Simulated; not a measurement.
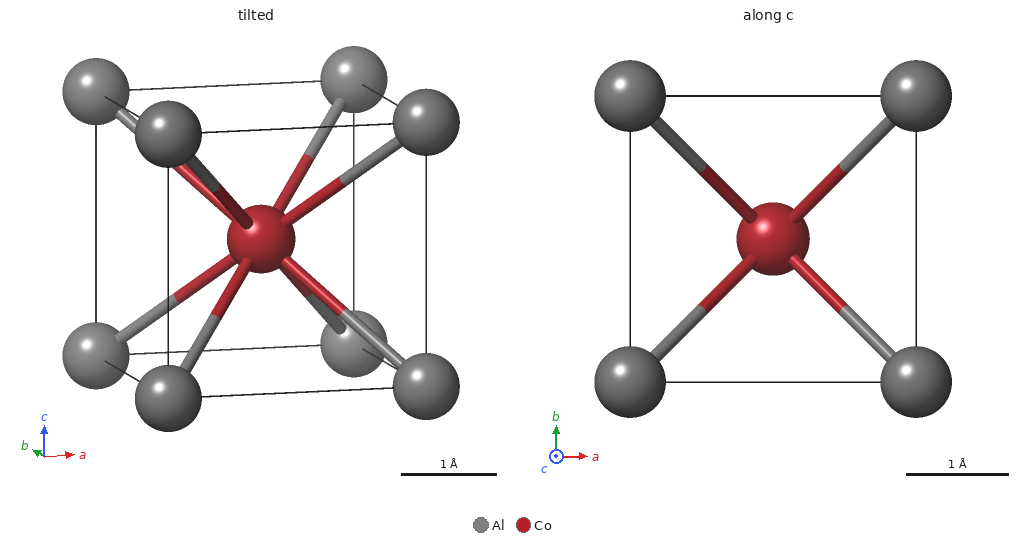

Ball-and-stick representation of a periodic structure, projected slightly off an axis and along the c axis. The parallelepiped is the conventional unit cell. Cell: a = 2.82 Å, b = 2.82 Å, c = 2.82 Å, α = 90.00°, β = 90.00°, γ = 90.00°.

Starting structure: a structure listed in the Materials Project. Earlier steps of the study may have refined or changed the cell and positions. It was run through an electronic-structure code as a DFT input.

> Characterise what is shown.

Formula: AlCo. The space group is Pm-3m (No. 221); the lattice is primitive cubic. Prototype: caesium chloride (CsCl, B2) type. Cell content 1 Al, 1 Co; Z = 1. Around each Al lie eight Co in a cubic arrangement at about 2.4 Å. The coordination shell of Co holds eight Al in a cubic arrangement at about 2.4 Å. The bonds build a three-dimensional framework.

The calculation: DFT PBEsol, scalar-relativistic, plane waves, PAW, with a basis cut at 420 eV, k-grid 14×14×14, Gaussian smearing of 0.1 eV, no spin polarisation (a spin-restricted run, not always the ground state).

> Classify it as metallic or gapped, with the value.

No gap: in this calculation bands cross the Fermi level.

> How are the electrons shared out in a Bader analysis?

Al +1.89 e; Co -1.89 e.

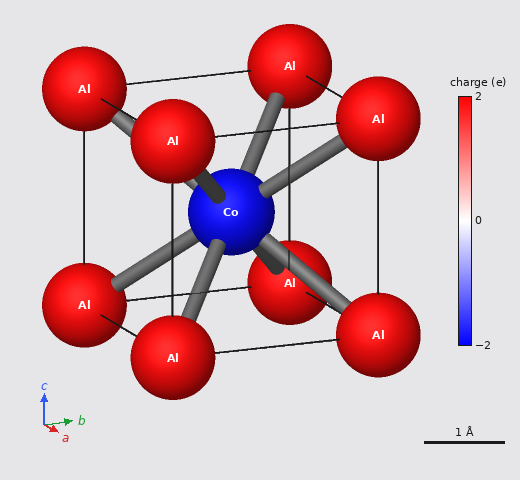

The atoms coloured by those charges. The run's cell of 2 atoms is drawn.

> Is this an equilibrium geometry for the method given?

Yes. All forces vanish to within 0.01 eV/Å. The pressure is 0.0 GPa, close to zero.

The PBEsol single point behind this (2 atoms in its input) took 33 s (wall time) on one thread of Intel Xeon Platinum 8488C (Sapphire Rapids), with a peak memory of 0.37 GiB. Launch command: `dft run input.yaml --threads 1 --pin off --max-ram 2560MiB --backend cpu --events-out ev --progress --plain --runs-dir out`. The host was shared, and the program was a development build.
